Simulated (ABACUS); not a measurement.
## Ni: band-structure run

The run: band-structure run of Ni (Fm-3m, 1 atom in the cell). Method and program: Kohn-Sham DFT of a periodic cell, r2SCAN, SG15 ONCV 1.2 PBE, spin-polarised (ABACUS 3.10.1).

The structure derives from a Materials Project entry. It belongs to a series of runs on one base structure; here: bands on the converged density.

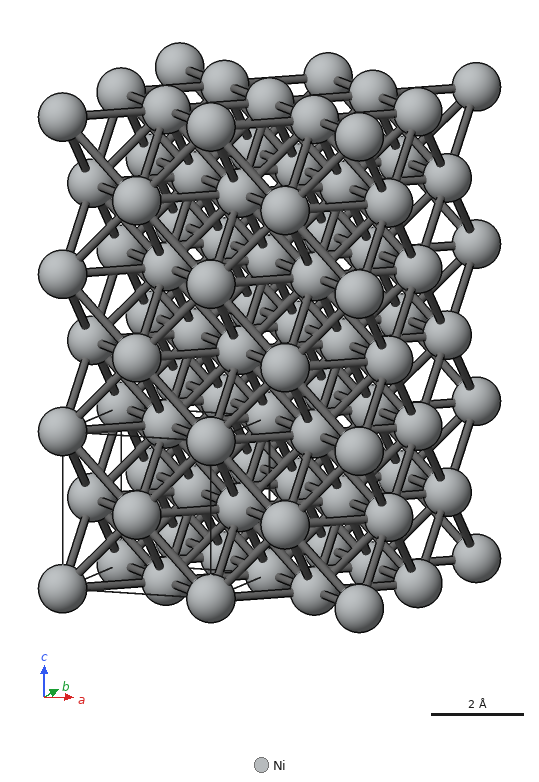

The structure as given in the input (ball-and-stick view of the cell 4 times as large as that of the calculation, set on its symmetry axes, repeated 2 × 2 × 3, seen slightly off an axis).

**The input**
```
INPUT_PARAMETERS
suffix              Ni
calculation         nscf
basis_type          lcao
pseudo_dir          ./
orbital_dir         ./
symmetry            -1
dft_functional      MGGA_X_R2SCAN+MGGA_C_R2SCAN
ecutwfc             100.0
pseudo_rcut         10
nspin               2
nbands              20
ks_solver           genelpa
smearing_method     fd
smearing_sigma      0.00367493
scf_thr             1e-07
scf_nmax            100
mixing_type         broyden
mixing_beta         0.4
mixing_tau          1
init_chg            file
out_band            1
```

**File STRU**
```
ATOMIC_SPECIES
Ni 58.6934 Ni_ONCV_PBE-1.2.upf

NUMERICAL_ORBITAL
Ni_confined-atom_7au_3s2p2d1f.orb

LATTICE_CONSTANT
4.6436225084

LATTICE_VECTORS
0.0000000000 0.7071067812 0.7071067812
0.7071067812 0.0000000000 0.7071067812
0.7071067812 0.7071067812 0.0000000000

ATOMIC_POSITIONS
Cartesian

Ni
0.0
1
0.0000000000 0.0000000000 0.0000000000 1 1 1 mag 1
```

**File KPT**
```
K_POINTS
12
Line
0.00000000 0.00000000 0.00000000 10 // G
0.50000000 0.00000000 0.50000000 10 // X
0.50000000 0.25000000 0.75000000 10 // W
0.37500000 0.37500000 0.75000000 10 // K
0.00000000 0.00000000 0.00000000 10 // G
0.50000000 0.50000000 0.50000000 10 // L
0.62500000 0.25000000 0.62500000 10 // U
0.50000000 0.25000000 0.75000000 10 // W
0.50000000 0.50000000 0.50000000 10 // L
0.37500000 0.37500000 0.75000000 1 // K
0.62500000 0.25000000 0.62500000 10 // U
0.50000000 0.00000000 0.50000000 1 // X
```

Command:
```bash
OMP_NUM_THREADS=1 mpirun -np 4 abacus > log
```

**What the program printed**
```
ABACUS v3.10.1

               Atomic-orbital Based Ab-initio Computation at UStc

 ------------------------------------------------------------------------------------

 READING GENERAL INFORMATION
                           global_out_dir = OUT.Ni/
                           global_in_card = INPUT
                               pseudo_dir = ./
                              orbital_dir = ./
                                    DSIZE = 4
                                    GSIZE = 1

 READING UNITCELL INFORMATION
                                    ntype = 1
                  lattice constant (Bohr) = 4.64362
              lattice constant (Angstrom) = 2.4573

 READING ATOM TYPE 1
                               atom label = Ni
                      L=0, number of zeta = 3
                      L=1, number of zeta = 2
                      L=2, number of zeta = 2
                      L=3, number of zeta = 1
             number of atom for this type = 1
               magnetization of element 1 = 1

                        TOTAL ATOM NUMBER = 1
CARTESIAN COORDINATES ( UNIT =       4.643622508400 Bohr ).
    atom                   x                   y                   z     mag                  vx                  vy                  vz
tauc_Ni1            0.0000000000        0.0000000000        0.0000000000  1.0000        0.0000000000        0.0000000000        0.0000000000

                          Volume (Bohr^3) = 70.8037
                             Volume (A^3) = 10.492

 Lattice vectors: (Cartesian coordinate: in unit of a_0)
                   +0           +0.707107           +0.707107
            +0.707107                  +0           +0.707107
            +0.707107           +0.707107                  +0
 Reciprocal vectors: (Cartesian coordinate: in unit of 2 pi/a_0)
            -0.707107           +0.707107           +0.707107
            +0.707107           -0.707107           +0.707107
            +0.707107           +0.707107           -0.707107
 The esolver type has been set to : ksdft_lcao

                PAO radial cut off (Bohr) = 10

 Read in pseudopotential file is Ni_ONCV_PBE-1.2.upf
                     pseudopotential type = NC
          exchange-correlation functional = PBE
                 nonlocal core correction = 0
                        valence electrons = 18
                                     lmax = 2
                           number of zeta = 0
                     number of projectors = 6
                           L of projector = 0
                           L of projector = 0
                           L of projector = 1
                           L of projector = 1
                           L of projector = 2
                           L of projector = 2
 XC functional updated to : MGGA_X_R2SCAN+MGGA_C_R2SCAN
          exchange-correlation functional = MGGA_X_R2SCAN+MGGA_C_R2SCAN
     initial pseudo atomic orbital number = 0
 The readin total magnetization is 1

 SETUP THE ELECTRONS NUMBER
            electron number of element Ni = 18
      total electron number of element Ni = 18
            AUTOSET number of electrons:  = 18
                           occupied bands = 9
                                   NLOCAL = 26
                                   NBANDS = 20
                                   NBANDS = 20
                                   NLOCAL = 26

%%%%%%%%%%%%%%%%%%%%%%%%%%%%%%%%%%%%%%%%%%%%%%%%%%%%%%%%%%%%%%%%%%%%%%%%%%%%%%%%%%%%%%%%%%%%%%%%%%%%%%%%%%
 Warning: the number of valence electrons in pseudopotential > 10 for Ni: [Ar] 3d8 4s2
 Pseudopotentials with additional electrons can yield (more) accurate outcomes, but may be less efficient.
 If you're confident that your chosen pseudopotential is appropriate, you can safely ignore this warning.
%%%%%%%%%%%%%%%%%%%%%%%%%%%%%%%%%%%%%%%%%%%%%%%%%%%%%%%%%%%%%%%%%%%%%%%%%%%%%%%%%%%%%%%%%%%%%%%%%%%%%%%%%%

 SETUP THE PLANE WAVE BASIS
 energy cutoff for charge/potential (unit:Ry) = 400
            fft grid for charge/potential = [ 30, 30, 30 ]
                        fft grid division = [ 2, 2, 2 ]
        big fft grid for charge/potential = [ 15, 15, 15 ]
                                     nbxx = 900
                                     nrxx = 7200

 SETUP PLANE WAVES FOR CHARGE/POTENTIAL
                    number of plane waves = 9577
                         number of sticks = 595

 PARALLEL PW FOR CHARGE/POTENTIAL
     PROC   COLUMNS(POT)             PW
        1            148           2394
        2            148           2394
        3            150           2395
        4            149           2394
 --------------- sum -------------------
        4            595           9577
                            number of |g| = 148
                                  max |g| = 218
                                  min |g| = 0

----------- Double Check Mixing Parameters Begin ------------
mixing_type: broyden
mixing_beta: 0.4
mixing_gg0: 1
mixing_gg0_min: 0.1
mixing_beta_mag: 1.6
mixing_gg0_mag: 0
mixing_ndim: 8
----------- Double Check Mixing Parameters End ------------

 SETUP K-POINTS
                                    nspin = 2
                                   nkstot = 102
K-POINTS DIRECT COORDINATES
 KPOINTS    DIRECT_X    DIRECT_Y    DIRECT_Z  WEIGHT
       1  0.00000000  0.00000000  0.00000000  1.0000
       2  0.05000000  0.00000000  0.05000000  1.0000
       3  0.10000000  0.00000000  0.10000000  1.0000
       4  0.15000000  0.00000000  0.15000000  1.0000
       5  0.20000000  0.00000000  0.20000000  1.0000
       6  0.25000000  0.00000000  0.25000000  1.0000
       7  0.30000000  0.00000000  0.30000000  1.0000
       8  0.35000000  0.00000000  0.35000000  1.0000
       9  0.40000000  0.00000000  0.40000000  1.0000
      10  0.45000000  0.00000000  0.45000000  1.0000
      11  0.50000000  0.00000000  0.50000000  1.0000
      12  0.50000000  0.02500000  0.52500000  1.0000
      13  0.50000000  0.05000000  0.55000000  1.0000
      14  0.50000000  0.07500000  0.57500000  1.0000
      15  0.50000000  0.10000000  0.60000000  1.0000
      16  0.50000000  0.12500000  0.62500000  1.0000
      17  0.50000000  0.15000000  0.65000000  1.0000
      18  0.50000000  0.17500000  0.67500000  1.0000
      19  0.50000000  0.20000000  0.70000000  1.0000
      20  0.50000000  0.22500000  0.72500000  1.0000
      21  0.50000000  0.25000000  0.75000000  1.0000
      22  0.48750000  0.26250000  0.75000000  1.0000
      23  0.47500000  0.27500000  0.75000000  1.0000
      24  0.46250000  0.28750000  0.75000000  1.0000
      25  0.45000000  0.30000000  0.75000000  1.0000
      26  0.43750000  0.31250000  0.75000000  1.0000
      27  0.42500000  0.32500000  0.75000000  1.0000
      28  0.41250000  0.33750000  0.75000000  1.0000
      29  0.40000000  0.35000000  0.75000000  1.0000
      30  0.38750000  0.36250000  0.75000000  1.0000
[... 72 further k points ...]

           k-point number in this process = 102
       minimum distributed K point number = 102
                             nks(nspin=2) = 204
                          nkstot(nspin=2) = 204

[... K-POINTS CARTESIAN COORDINATES: 204 rows ...]

[... K-POINTS DIRECT COORDINATES: 204 rows ...]

 SETUP PLANE WAVES FOR WAVE FUNCTIONS
     energy cutoff for wavefunc (unit:Ry) = 100
              fft grid for wave functions = [ 30, 30, 30 ]
                    number of plane waves = 1639
                         number of sticks = 187

 PARALLEL PW FOR WAVE FUNCTIONS
     PROC   COLUMNS(POT)             PW
        1             47            411
        2             46            409
        3             47            410
        4             47            409
 --------------- sum -------------------
        4            187           1639

 SET NONLOCAL PSEUDOPOTENTIAL PROJECTORS
 max number of nonlocal projetors among all species is 6

 -------------------------------------------
 NONSELF-CONSISTENT
 -------------------------------------------

 SETUP SEARCHING RADIUS FOR PROGRAM TO SEARCH ADJACENT ATOMS
                  longest orb rcut (Bohr) = 7
   longest nonlocal projector rcut (Bohr) = 2.3
                     search radius (Bohr) = 18.6
              searching radius is (Bohr)) = 18.6
         searching radius unit is (Bohr)) = 4.64
                         PeriodicBoundary = 1
                        Radius(unit:lat0) = 4.01
                                   glayer = [ 6, 6, 6 ]
                             glayer_minus = [ 5, 5, 5 ]

Find the coordinate range of the input atom(unit:lat0).
                                  min_tau = [ -7.07, -7.07, -7.07 ]
                                  max_tau = [ 7.07, 7.07, 7.07 ]
                                BoxNumber = [ 11, 11, 11 ]

 SETUP EXTENDED REAL SPACE GRID FOR GRID INTEGRATION
                          real space grid = [ 30, 30, 30 ]
                 big cell numbers in grid = [ 15, 15, 15 ]
             meshcell numbers in big cell = [ 2, 2, 2 ]
                        extended fft grid = [ 28, 28, 28 ]
                dimension of extened grid = [ 72, 72, 72 ]
                            UnitCellTotal = 125
              Atom number in sub-FFT-grid = 1
    Local orbitals number in sub-FFT-grid = 26
                                ParaV.nnr = 52221
                                 init_chg = file
 try to read charge from file
 Read in the charge density: OUT.Ni//Ni-CHARGE-DENSITY.restart
 try to read kinetic energy density from file
 Read in the kinetic energy density: OUT.Ni//Ni-TAU-DENSITY.restart

 LCAO ALGORITHM --------------- ION=   1  ELEC=   1--------------------------------
[... levels at 204 k points of this process ...]

          total magnetism (Bohr mag/cell) = 0.732672
       absolute magnetism (Bohr mag/cell) = 0.875728
                        nelec for spin up = 9.36634
                      nelec for spin down = 8.63366

 Density error is 0.00000000000
----------------------------------------------------------
     Energy           Rydberg                 eV
----------------------------------------------------------
 E_KohnSham     -308.2418345875      -4193.8453123634
 E_KS(sigma->0) -308.2412828134      -4193.8378050916
 E_Harris       -308.2418345875      -4193.8453123634
 E_band         -19.2868444694       -262.4109812231
 E_one_elec     -125.9259424156      -1713.3103428714
 E_Hartree      74.1968707762        1009.5002163255
 E_xc           -30.3081282935       -412.3632405069
 E_Ewald        -226.2035311064      -3077.6569307670
 E_entropy(-TS) -0.0011035482        -0.0150145436
 E_descf        0.0000000000         0.0000000000
 E_exx          0.0000000000         0.0000000000
 E_Fermi        1.5448713130         21.0190525337
----------------------------------------------------------

 charge density convergence is achieved
 final etot is -4193.8453124 eV
 EFERMI = 21.019052534 eV

 STATE ENERGY(eV) AND OCCUPATIONS    NSPIN == 2
SPIN UP :
 1/102 kpoint (Cartesian) = 0.0000 0.0000 0.0000 (312 pws)
       1       -86.4644     0.00980392
       2       -45.7494     0.00980392
       3       -45.7494     0.00980392
       4       -45.7494     0.00980392
       5        11.1854     0.00980392
       6        17.7153     0.00980392
       7        17.7153     0.00980392
       8        17.7153     0.00980392
       9        19.0601     0.00980392
      10        19.0601     0.00980392
      11        46.9041        0.00000
      12        51.3435        0.00000
      13        51.3435        0.00000
      14        51.3435        0.00000
      15        54.8404        0.00000
      16        54.8404        0.00000
      17        54.8404        0.00000
      18        67.0210        0.00000
      19        67.0210        0.00000
      20        67.0210        0.00000

 2/102 kpoint (Cartesian) = 0.0000 0.070711 0.0000 (311 pws)
       1       -86.4631     0.00980392
       2       -45.7555     0.00980392
       3       -45.7517     0.00980392
       4       -45.7517     0.00980392
       5        11.3259     0.00980392
       6        17.6649     0.00980392
       7        17.7544     0.00980392
       8        17.7544     0.00980392
       9        19.0138     0.00980392
      10        19.0780     0.00980392
      11        46.4458        0.00000
      12        49.8983        0.00000
      13        49.8983        0.00000
      14        50.6613        0.00000
      15        55.6992        0.00000
      16        56.3649        0.00000
      17        56.3649        0.00000
      18        62.9910        0.00000
      19        67.4189        0.00000
      20        67.4189        0.00000

 3/102 kpoint (Cartesian) = 0.0000 0.14142 0.0000 (307 pws)
       1       -86.4594     0.00980392
       2       -45.7730     0.00980392
       3       -45.7584     0.00980392
       4       -45.7584     0.00980392
       5        11.7413     0.00980392
       6        17.5200     0.00980392
       7        17.8706     0.00980392
       8        17.8706     0.00980392
       9        18.8834     0.00980392
      10        19.1302     0.00980392
      11        45.4685        0.00000
      12        47.6232        0.00000
      13        47.6232        0.00000
      14        49.1308        0.00000
      15        57.8948        0.00000
      16        58.1976        0.00000
      17        58.9012        0.00000
      18        58.9012        0.00000
      19        68.5350        0.00000
      20        68.5350        0.00000

 4/102 kpoint (Cartesian) = 0.0000 0.21213 0.0000 (303 pws)
       1       -86.4535     0.00980392
       2       -45.8003     0.00980392
       3       -45.7689     0.00980392
       4       -45.7689     0.00980392
       5        12.4089     0.00980392
       6        17.2983     0.00980392
       7        18.0596     0.00980392
       8        18.0596     0.00980392
       9        18.6978     0.00980392
      10        19.2122     0.00980392
      11        44.4578        0.00000
      12        45.4134        0.00000
      13        45.4134        0.00000
      14        47.2910        0.00000
      15        53.9174        0.00000
      16        60.9801        0.00000
      17        61.6486        0.00000
      18        61.6486        0.00000
      19        69.3056        0.00000
      20        70.1783        0.00000

 5/102 kpoint (Cartesian) = 0.0000 0.28284 0.0000 (303 pws)
       1       -86.4462     0.00980392
       2       -45.8344     0.00980392
       3       -45.7820     0.00980392
       4       -45.7820     0.00980392
       5        13.2765     0.00980392
       6        17.0257     0.00980392
       7        18.3128     0.00980392
       8        18.3128     0.00980392
       9        18.5192     0.00980392
      10        19.3164     0.00980392
      11        43.3820        0.00000
      12        43.3820        0.00000
      13        43.6004        0.00000
      14        45.0702        0.00000
      15        50.6743        0.00000
      16        64.6624        0.00000
      17        64.6624        0.00000
      18        64.8096        0.00000
      19        69.3102        0.00000
      20        72.1567        0.00000

 6/102 kpoint (Cartesian) = 0.0000 0.35355 0.0000 (302 pws)
       1       -86.4381     0.00980392
       2       -45.8718     0.00980392
       3       -45.7966     0.00980392
       4       -45.7966     0.00980392
       5        14.2273     0.00980392
       6        16.7315     0.00980392
       7        18.4768     0.00980392
       8        18.6157     0.00980392
       9        18.6157     0.00980392
      10        19.4331     0.00980392
      11        41.5560        0.00000
      12        41.5560        0.00000
      13        42.3533        0.00000
      14        42.9316        0.00000
      15        48.6331        0.00000
      16        68.1066        0.00000
      17        68.1066        0.00000
      18        69.3794        0.00000
      19        69.5140        0.00000
      20        74.3771        0.00000

[... levels at 198 further k points ...]

 --------------------------------------------
 !FINAL_ETOT_IS -4193.845312363402 eV
 --------------------------------------------

 Output bands in file: OUT.Ni/BANDS_1.dat

 Output bands in file: OUT.Ni/BANDS_2.dat
```

**Standard output**
```
ABACUS v3.10.1

               Atomic-orbital Based Ab-initio Computation at UStc

 dft_functional readin is: MGGA_X_R2SCAN+MGGA_C_R2SCAN
 dft_functional in pseudopot file is: PBE
 Please make sure this is what you need

%%%%%%%%%%%%%%%%%%%%%%%%%%%%%%%%%%%%%%%%%%%%%%%%%%%%%%%%%%%%%%%%%%%%%%%%%%%%%%%%%%%%%%%%%%%%%%%%%%%%%%%%%
 Warning: the number of valence electrons in pseudopotential > 10 for Ni: [Ar] 3d8 4s2
 Pseudopotentials with additional electrons can yield (more) accurate outcomes, but may be less efficient.
 If you're confident that your chosen pseudopotential is appropriate, you can safely ignore this warning.
%%%%%%%%%%%%%%%%%%%%%%%%%%%%%%%%%%%%%%%%%%%%%%%%%%%%%%%%%%%%%%%%%%%%%%%%%%%%%%%%%%%%%%%%%%%%%%%%%%%%%%%%%

 UNIFORM GRID DIM        : 30 * 30 * 30
 UNIFORM GRID DIM(BIG)   : 15 * 15 * 15
func,idMGGA_X_R2SCAN 497
func,idMGGA_C_R2SCAN 498
 ---------------------------------------------------------
 ---------------------------------------------------------
 SPIN    KPOINTS         PROCESSORS  THREADS     NBASE
 2       204             4           4           26
 ---------------------------------------------------------
 Use Systematically Improvable Atomic bases
 ---------------------------------------------------------
 ELEMENT ORBITALS        NBASE       NATOM       XC
 Ni      3s2p2d1f-7au    26          1
 ---------------------------------------------------------
 Initial plane wave basis and FFT box
 ---------------------------------------------------------
 -------------------------------------------
 NONSELF-CONSISTENT :
 -------------------------------------------
 START CHARGE      : file
 ITER      TMAG       AMAG        ETOT/eV          EDIFF/eV         DRHO         DKIN     TIME/s
 GE1      7.33e-01   8.76e-01  -4.19384531e+03   0.00000000e+00   0.0000e+00   0.0000e+00   1.98
```

**Results in brief**

```tsv
quantity	value
outcome	converged
space group (tolerance 0.01 Å)	Fm-3m (225)
electrons treated	18
Fermi energy of the self-consistent step	20.792 eV
net moment of the cell	0.73 μB
integrated absolute moment	0.88 μB
hardware	4 threads of Intel Xeon (Granite Rapids), 16 GiB of memory available, shared host
wall time	2.4 s (CPU time 9.1 s)
peak memory	0.4 GiB
```

Points of doubt noted for this run: home made orbitals.
